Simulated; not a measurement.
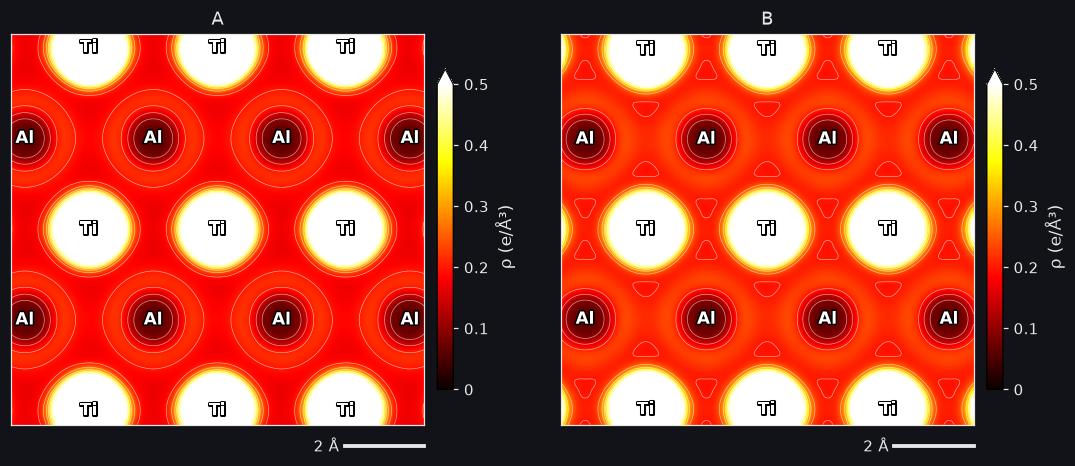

TiAl. The valence charge density (pseudo) of two cells that differ in size and shape, on the (011) plane of each (indices in the axes of the calculation cell), at one length scale and on one colour scale; one has 15.7 and the other 17.0 Å³ an atom.

The calculation used DFT PBEsol, scalar-relativistic, plane waves, PAW.

The density is the valence pseudo-density of a PAW calculation; it isn't the true density close to the nuclei.

> Which panel shows the smaller cell, and what does the compression change?

Panel B is the smaller cell, by 7 % in volume. From the larger cell to the smaller, the shortest Ti–Al contact goes from 2.80 to 2.74 Å, and the density at its midpoint from 0.19 to 0.21 e/Å³; the pressure goes from −8 to 0.1 GPa.

Run times: of two timed runs behind this (PBEsol single point; inputs of 2 atoms), the shorter took 5.2 s of wall time and the longer 12 s, on one thread of Arm Neoverse V2. The hosts were shared with other jobs. The program was a development build.
